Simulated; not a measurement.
System: wurtzite SiC, space group P6_3mc (No. 186), 4 atoms in the cell, relaxed with r2SCAN; unstrained, a = 3.075 Å, c = 5.048 Å (hexagonal axes). All lengths are scaled by the strain listed, and the atoms are relaxed again with r2SCAN. Points keep the names and reduced coordinates of the unstrained primitive cell. Computed with an electronic-structure code: PBE, built-in PAW set, no spin polarisation, no spin-orbit coupling, 12×12×6 k mesh, 420 eV cutoff, Fermi-Dirac smearing of 0.02 eV.

At 0 % the lowest conduction levels at the points plotted lie 2.28 eV (K), 2.78 eV (M), 3.29 eV (L) and 4.80 eV (Γ) above the valence top at Γ.

> How does each level move from −4.94 % to +1.62 %?

K rises by 0.38 eV, M falls by 0.35 eV, L falls by 0.40 eV and Γ falls by 1.73 eV. Straight lines through the points have slopes of +59 at K, −52 at M, −61 at L and −265 at Γ (meV for each 1 % of strain). The lowest is the one at K, over the whole range, so among these points the gap stays indirect.

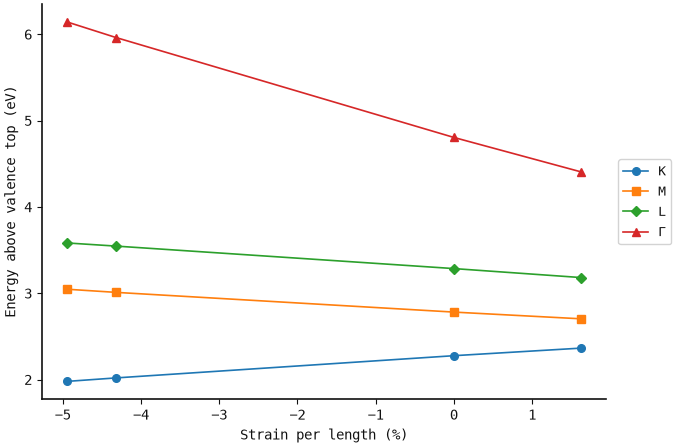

Lowest conduction level at each named k point, counted from the valence-band top at Γ. The names follow the standardised cell of this lattice; in reduced coordinates of the cell that was run, K is (0.333, 0.333, 0), M is (0.5, 0, 0) and L is (0.5, 0, 0.5).

```csv
strain,K (eV),M (eV),L (eV),Γ (eV)
−4.94 %,1.98,3.05,3.58,6.14
−4.32 %,2.02,3.01,3.55,5.96
0 %,2.28,2.78,3.29,4.80
+1.62 %,2.36,2.70,3.18,4.41
```

LDA, GGA and most meta-GGA functionals understate gaps.

Time and hardware: 4 timed runs behind this (PBE single point; inputs of 4 atoms) needed 1.2 to 1.5 s of wall time each, on 4 threads of various Arm Neoverse and Intel Xeon processors. Launch command: `dft run input.yaml --threads 4 --pin off --max-ram 5529MiB --backend cpu --events-out ev --progress --plain --runs-dir out`. The hosts were shared, and the program was a development build.
